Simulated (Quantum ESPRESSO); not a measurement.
Geometry relaxation, with input and output: Co (part 2 of 2)

Co (P6₃/mmc, 2 atoms in the cell); Kohn-Sham DFT of a periodic cell, PBEsol, GBRV 1.5 PBEsol, spin-polarised (Quantum ESPRESSO 7.5); cutoff 761.92 eV, 7×7×4 k-mesh, fermi-dirac of 0.05 eV, collinear spins. The structure derives from a Materials Project entry.

Geometry of the input (Å; fractional positions):
```
2.4720  0.0000  0.0000
-1.2360  2.1408  0.0000
0.0000  0.0000  4.0211
Co 0.6667  0.3333  0.7500
Co 0.3333  0.6667  0.2500
```

## Log, continued
```
          k = 0.2446 0.4237 0.2632 (  1017 PWs)   bands (ev):

   -77.2014 -77.1693 -40.6741 -40.5761 -40.5502 -40.5012 -40.4594 -40.4424
    12.0248  14.3635  14.7651  15.2244  15.8100  16.0684  16.3883  16.8571
    17.2738  17.2988  17.9015  20.3582  29.3549  33.5254  34.1366  37.6285
    38.3579  41.9202  44.9518  45.0071

          k = 0.2446 0.4237-0.5264 (  1014 PWs)   bands (ev):

   -77.1854 -77.1854 -40.6278 -40.6278 -40.5020 -40.5020 -40.4721 -40.4721
    13.2576  13.2576  15.1450  15.1450  15.6920  15.6920  16.6190  16.6190
    17.6271  17.6271  18.2392  18.2392  34.6390  34.6390  35.0530  35.0530
    36.6166  36.6166  46.3305  46.3305

          k = 0.2446 0.7062 0.0000 (  1011 PWs)   bands (ev):

   -77.1847 -77.1562 -40.6679 -40.6321 -40.6280 -40.5448 -40.4827 -40.4655
    13.4223  14.3057  14.3890  15.1127  15.7819  16.2303  16.2654  17.2577
    17.8234  17.9704  18.6695  25.8197  26.2001  28.2386  31.0498  35.2211
    36.7484  38.7217  40.8933  45.4741

          k = 0.2446 0.7062 0.2632 (  1012 PWs)   bands (ev):

   -77.1805 -77.1604 -40.6965 -40.6602 -40.5703 -40.5393 -40.4952 -40.4595
    13.4981  14.2845  14.5482  15.1857  15.8013  16.2295  16.4467  17.2829
    17.5965  17.9892  18.7990  22.3420  27.9570  30.7913  31.5862  33.2962
    36.2607  39.9377  43.6719  44.7179

          k = 0.2446 0.7062-0.5264 (  1014 PWs)   bands (ev):

   -77.1705 -77.1705 -40.6950 -40.6950 -40.5350 -40.5350 -40.4804 -40.4804
    13.8298  13.8298  15.0724  15.0724  16.0372  16.0372  16.7566  16.7566
    18.0159  18.0159  19.6634  19.6634  29.5252  29.5252  33.5705  33.5705
    37.4271  37.4271  44.9389  44.9389

          k = 0.2446 0.9887 0.0000 (   996 PWs)   bands (ev):

   -77.1718 -77.1558 -40.7111 -40.6580 -40.5863 -40.5708 -40.4960 -40.4955
    14.0453  14.0706  14.1400  15.6066  15.7736  16.0008  16.4693  17.8799
    17.9716  17.9882  20.7603  22.4766  29.0637  29.5211  29.9320  31.7295
    33.2861  38.0637  40.1065  45.0725

          k = 0.2446 0.9887 0.2632 (  1009 PWs)   bands (ev):

   -77.1695 -77.1582 -40.7279 -40.6888 -40.5811 -40.5269 -40.5186 -40.4739
    13.6868  14.1622  14.8278  14.9430  15.6822  16.6962  16.7203  17.5277
    17.8681  18.0851  20.8827  22.2773  27.2211  27.3397  30.9240  34.8671
    35.7274  36.1435  43.2377  45.1635

          k = 0.2446 0.9887-0.5264 (  1004 PWs)   bands (ev):

   -77.1638 -77.1638 -40.7277 -40.7277 -40.5514 -40.5514 -40.4794 -40.4794
    13.8386  13.8386  14.9582  14.9582  16.2742  16.2742  17.1877  17.1877
    17.9654  17.9654  21.5421  21.5421  26.1850  26.1850  32.8735  32.8735
    39.0813  39.0813  43.2228  43.2228

          k = 0.4893 0.8475 0.0000 (  1008 PWs)   bands (ev):

   -77.1678 -77.1566 -40.6775 -40.6417 -40.5968 -40.5712 -40.5473 -40.5077
    14.2497  14.4351  14.6706  14.8457  15.6449  15.9289  16.5748  17.4900
    17.8665  17.9625  21.1757  25.2793  25.4282  29.5382  30.0343  33.7235
    34.4200  35.0991  36.0349  50.8975

          k = 0.4893 0.8475 0.2632 (  1009 PWs)   bands (ev):

   -77.1661 -77.1583 -40.6809 -40.6792 -40.6167 -40.5685 -40.5154 -40.4810
    14.2821  14.4680  14.7991  14.9524  15.6814  15.8262  16.5615  17.3723
    17.6353  18.0488  21.5782  24.5766  26.0418  27.6833  30.3569  31.1874
    35.1761  38.9662  39.4250  47.2324

          k = 0.4893 0.8475-0.5264 (  1024 PWs)   bands (ev):

   -77.1622 -77.1622 -40.6975 -40.6975 -40.5995 -40.5995 -40.4737 -40.4737
    14.3727  14.3727  15.1179  15.1179  15.6382  15.6382  16.7267  16.7267
    17.9666  17.9666  22.7422  22.7422  27.4846  27.4846  29.1059  29.1059
    39.9864  39.9864  43.9866  43.9866

 ------ SPIN DOWN ----------

          k = 0.0000 0.0000 0.0000 (  1039 PWs)   bands (ev):

   -74.9456 -74.8795 -38.5706 -38.2622 -38.2622 -38.2085 -38.2085 -38.1868
     9.5770  14.3705  17.7074  17.7514  17.7514  18.1281  18.1281  18.4229
    18.6045  18.6045  19.8578  19.8578  26.1811  40.4612  43.6680  43.7239
    43.8918  43.8918  45.1677  45.1677

          k = 0.0000 0.0000 0.2632 (  1038 PWs)   bands (ev):

   -74.9360 -74.8892 -38.5152 -38.2544 -38.2544 -38.2438 -38.2164 -38.2164
    10.2068  13.7911  17.4182  17.5049  17.6471  17.6471  17.9551  17.9551
    18.9580  18.9580  19.8060  19.8060  28.8707  39.5291  41.1190  42.5710
    44.3912  44.3912  45.3013  45.3013

          k = 0.0000 0.0000-0.5264 (  1038 PWs)   bands (ev):

   -74.9126 -74.9126 -38.3803 -38.3803 -38.2354 -38.2354 -38.2354 -38.2354
    11.9126  11.9126  17.1309  17.1309  17.6919  17.6919  17.6919  17.6919
    19.5032  19.5032  19.5032  19.5032  34.1496  34.1496  41.1961  41.1961
    45.3438  45.3438  45.3438  45.3438

          k = 0.0000 0.2825 0.0000 (  1031 PWs)   bands (ev):

   -74.9348 -74.8745 -38.5463 -38.3156 -38.2792 -38.2633 -38.2174 -38.1966
    10.3001  14.8468  17.1606  17.1974  17.8807  18.1263  18.1915  18.3733
    18.4098  18.4598  19.9493  21.7489  26.2352  36.6106  39.9608  40.6886
    43.0829  44.1921  45.3861  48.2294

          k = 0.0000 0.2825 0.2632 (  1034 PWs)   bands (ev):

   -74.9259 -74.8833 -38.5013 -38.3041 -38.2929 -38.2702 -38.2265 -38.2247
    10.9021  14.3340  16.6844  17.2754  17.5436  17.9356  17.9553  18.2576
    18.8668  18.9455  19.8488  20.6396  29.2244  37.0516  39.6980  40.6403
    40.8710  42.1423  44.6926  45.5548

          k = 0.0000 0.2825-0.5264 (  1022 PWs)   bands (ev):

   -74.9047 -74.9047 -38.3937 -38.3937 -38.2684 -38.2684 -38.2484 -38.2484
    12.5309  12.5309  16.8842  16.8842  17.5729  17.5729  17.9872  17.9872
    19.4672  19.4672  19.6911  19.6911  34.6197  34.6197  38.3515  38.3515
    42.5945  42.5945  42.6925  42.6925

          k = 0.0000 0.5650 0.0000 (  1014 PWs)   bands (ev):

   -74.9089 -74.8644 -38.4840 -38.4368 -38.3833 -38.3157 -38.2390 -38.2263
    12.2370  15.4909  15.9976  16.7037  17.6563  17.9475  18.0069  19.0203
    19.0599  19.2679  20.0667  24.7098  26.4615  30.6039  36.3393  37.6992
    38.6283  42.6704  42.7827  46.7856

          k = 0.0000 0.5650 0.2632 (  1018 PWs)   bands (ev):

   -74.9024 -74.8709 -38.4959 -38.4182 -38.3752 -38.3045 -38.2503 -38.2416
    12.7004  15.1644  15.9975  16.8126  17.3887  17.9968  18.1126  19.0139
    19.2381  19.2439  19.9122  22.0713  30.1872  31.2348  35.2059  37.2157
    40.1576  41.4338  43.0105  43.2011

          k = 0.0000 0.5650-0.5264 (  1022 PWs)   bands (ev):

   -74.8867 -74.8867 -38.4700 -38.4700 -38.2955 -38.2955 -38.2775 -38.2775
    13.8949  13.8949  16.5325  16.5325  17.5652  17.5652  18.5442  18.5442
    19.5623  19.5623  20.1299  20.1299  32.4786  32.4786  36.1787  36.1787
    39.5994  39.5994  41.4971  41.4971

          k = 0.0000 0.8475 0.0000 (  1008 PWs)   bands (ev):

   -74.8851 -74.8594 -38.5352 -38.4766 -38.4161 -38.3440 -38.2681 -38.2572
    14.3070  15.1890  15.4264  16.7293  17.6555  17.6926  18.0240  19.8903
    20.0432  20.1168  20.5972  24.3527  27.9565  28.9948  33.2453  34.1314
    34.4107  41.1980  41.6032  44.4387

          k = 0.0000 0.8475 0.2632 (  1009 PWs)   bands (ev):

   -74.8813 -74.8632 -38.5577 -38.5096 -38.3624 -38.3314 -38.2700 -38.2660
    14.2850  15.0508  15.8841  16.3517  17.9419  17.9660  18.7035  19.5919
    19.9383  20.0957  20.1934  22.9287  27.2046  29.4224  33.8451  35.1400
    37.3048  40.8871  41.2973  41.8128

          k = 0.0000 0.8475-0.5264 (  1014 PWs)   bands (ev):

   -74.8722 -74.8722 -38.5546 -38.5546 -38.3007 -38.3007 -38.2931 -38.2931
    14.5651  14.5651  16.2943  16.2943  18.6827  18.6827  18.7015  18.7015
    20.0169  20.0169  20.7406  20.7406  27.9069  27.9069  37.7580  37.7580
    37.9031  37.9031  40.9008  40.9008

          k = 0.2446 0.4237 0.0000 (  1031 PWs)   bands (ev):

   -74.9164 -74.8670 -38.5028 -38.3849 -38.3668 -38.2948 -38.2457 -38.2166
    11.6466  15.5232  16.2978  16.6317  17.6966  17.8070  18.3452  18.4669
    18.8664  19.2091  19.9860  23.8980  26.4542  33.4900  33.9977  40.0859
    41.2702  42.3918  42.9647  46.4197

          k = 0.2446 0.4237 0.2632 (  1017 PWs)   bands (ev):

   -74.9091 -74.8742 -38.4869 -38.3836 -38.3540 -38.3005 -38.2554 -38.2318
    12.1733  15.1378  16.1334  16.7659  17.4692  17.7304  18.1612  18.6636
    19.1725  19.1945  19.8920  21.7340  30.0162  34.0114  34.6348  37.9001
    38.7755  42.2314  45.1227  45.2078

          k = 0.2446 0.4237-0.5264 (  1014 PWs)   bands (ev):

   -74.8917 -74.8917 -38.4383 -38.4383 -38.2998 -38.2998 -38.2683 -38.2683
    13.5726  13.5726  16.6546  16.6546  17.3127  17.3127  18.4178  18.4178
    19.5770  19.5770  20.0166  20.0166  35.1521  35.1521  35.5138  35.5138
    37.0011  37.0011  46.4797  46.4797

          k = 0.2446 0.7062 0.0000 (  1011 PWs)   bands (ev):

   -74.8909 -74.8600 -38.4853 -38.4457 -38.4345 -38.3491 -38.2809 -38.2555
    13.8057  15.6571  15.6680  16.3464  17.4477  17.8787  17.9287  19.1516
    19.7906  19.9980  20.4439  26.5474  26.9680  28.9104  31.5131  35.6425
    37.2279  38.9669  41.2923  45.8645

          k = 0.2446 0.7062 0.2632 (  1012 PWs)   bands (ev):

   -74.8864 -74.8645 -38.5150 -38.4760 -38.3736 -38.3417 -38.2941 -38.2504
    14.0658  15.3800  15.9256  16.5410  17.3735  17.7468  18.0872  19.1714
    19.5608  19.9822  20.5531  23.3003  28.7327  31.2994  32.1291  33.8094
    36.6621  40.2360  43.9439  44.9914

          k = 0.2446 0.7062-0.5264 (  1014 PWs)   bands (ev):

   -74.8755 -74.8755 -38.5137 -38.5137 -38.3369 -38.3369 -38.2748 -38.2748
    14.7077  14.7077  16.5018  16.5018  17.4088  17.4088  18.5741  18.5741
    20.0267  20.0267  20.9909  20.9909  30.2320  30.2320  34.0800  34.0800
    37.7404  37.7404  45.1583  45.1583

          k = 0.2446 0.9887 0.0000 (   996 PWs)   bands (ev):

   -74.8769 -74.8596 -38.5330 -38.4740 -38.3884 -38.3776 -38.2954 -38.2885
    15.0475  15.3285  15.4606  16.4891  17.4614  17.5729  18.1657  19.8593
    19.9984  19.9991  21.9990  23.5958  29.6245  29.9871  30.4017  32.4130
    33.8363  38.2831  40.4896  45.4871

          k = 0.2446 0.9887 0.2632 (  1009 PWs)   bands (ev):

   -74.8744 -74.8621 -38.5505 -38.5074 -38.3872 -38.3258 -38.3190 -38.2666
    14.8066  15.3539  16.1168  16.1938  17.3130  18.0406  18.3758  19.4790
    19.8489  20.1116  21.9428  23.2885  28.0215  28.1472  31.3906  35.3464
    36.0513  36.5717  43.4491  45.5542

          k = 0.2446 0.9887-0.5264 (  1004 PWs)   bands (ev):

   -74.8682 -74.8682 -38.5499 -38.5499 -38.3552 -38.3552 -38.2729 -38.2729
    14.9644  14.9644  16.4384  16.4384  17.6747  17.6747  18.9052  18.9052
    19.9685  19.9685  22.4037  22.4037  27.1831  27.1831  33.3703  33.3703
    39.2737  39.2737  43.6252  43.6252

          k = 0.4893 0.8475 0.0000 (  1008 PWs)   bands (ev):

   -74.8725 -74.8604 -38.4958 -38.4560 -38.4066 -38.3718 -38.3519 -38.3019
    15.4048  15.6121  15.8996  15.9291  17.2435  17.5226  18.2774  19.4359
    19.8778  19.9653  22.4486  25.9993  26.2137  30.1869  30.5320  34.2707
    34.8243  35.5971  36.4584  51.1100

          k = 0.4893 0.8475 0.2632 (  1009 PWs)   bands (ev):

   -74.8707 -74.8622 -38.4990 -38.4960 -38.4277 -38.3745 -38.3126 -38.2738
    15.4923  15.5798  16.0192  16.2859  17.1775  17.2632  18.2772  19.2997
    19.5986  20.0693  22.7832  25.2942  26.8362  28.4496  30.9424  31.8038
    35.5827  39.3039  39.7865  47.4220

          k = 0.4893 0.8475-0.5264 (  1024 PWs)   bands (ev):

   -74.8665 -74.8665 -38.5162 -38.5162 -38.4090 -38.4090 -38.2663 -38.2663
    15.5713  15.5713  16.5029  16.5029  16.9494  16.9494  18.5352  18.5352
    19.9675  19.9675  23.6865  23.6865  28.2597  28.2597  29.7979  29.7979
    40.2554  40.2554  44.2418  44.2418

     the Fermi energy is    18.7252 ev

!    total energy              =    -596.54616785 Ry
     estimated scf accuracy    <          1.7E-10 Ry
     smearing contrib. (-TS)   =      -0.00128630 Ry
     internal energy E=F+TS    =    -596.54488155 Ry

     The total energy is F=E-TS. E is the sum of the following terms:
     one-electron contribution =    -304.70581592 Ry
     hartree contribution      =     174.50546920 Ry
     xc contribution           =     -64.70729395 Ry
     ewald contribution        =    -401.63724088 Ry

     total magnetization       =     3.25 Bohr mag/cell
     absolute magnetization    =     3.55 Bohr mag/cell

     convergence has been achieved in  12 iterations

     Forces acting on atoms (cartesian axes, Ry/au):

     atom    1 type  1   force =    -0.00000000    0.00000000    0.00000000
     atom    2 type  1   force =    -0.00000000   -0.00000000    0.00000000

     Total force =     0.000000     Total SCF correction =     0.000000

     Computing stress (Cartesian axis) and pressure

          total   stress  (Ry/bohr**3)                   (kbar)     P=      -57.68
  -0.00033597   0.00000000   0.00000000          -49.42        0.00        0.00
   0.00000000  -0.00033597  -0.00000000            0.00      -49.42       -0.00
   0.00000000   0.00000000  -0.00050432            0.00        0.00      -74.19

     BFGS Geometry Optimization
     Energy error            =      4.8E-48 Ry
     Gradient error          =      1.4E-24 Ry/Bohr

     bfgs converged in   1 scf cycles and   0 bfgs steps
     (criteria: energy <  1.0E-05 Ry, force <  4.0E-04 Ry/Bohr)

     End of BFGS Geometry Optimization

     Final energy             =    -596.5461678484 Ry
Begin final coordinates

ATOMIC_POSITIONS (crystal)
Co               0.6666666667        0.3333333333        0.7500000000
Co               0.3333333333        0.6666666667        0.2500000000
End final coordinates

=------------------------------------------------------------------------------=
   JOB DONE.
=------------------------------------------------------------------------------=
```

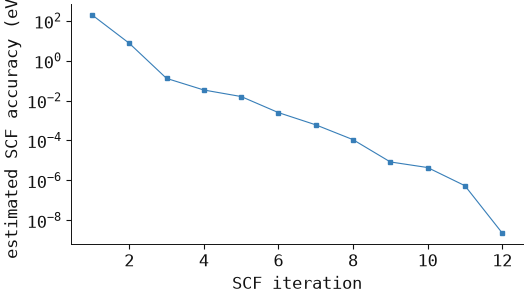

Convergence of the self-consistent field: estimated SCF accuracy against the iteration. The field takes 12 iterations in all.

## Summary

| quantity | value |
| --- | --- |
| outcome | converged |
| space group (tolerance 0.01 Å) | P6₃/mmc (194) |
| electrons treated | 34 |
| free energy | −8116.4241 eV |
| Fermi energy | 18.725 eV |
| gap on the k-point mesh | none (metallic) |
| net moment of the cell | 3.25 μB |
| integrated absolute moment | 3.55 μB |
| pressure | −5.77 GPa |
| final volume | 21.28 Å³ |
| largest force (length of the vector) | under 0.001 eV/Å |
| hardware | 2 threads of Arm Neoverse V2, 24 GiB of memory available, shared host |
| wall time | 12 s (CPU time 24 s) |
| peak memory | 0.2 GiB |

## Remarks

Points of doubt noted for this run: coarse mesh. The cell is under a tension of 5.8 GPa at this level, so it is not at its equilibrium volume.
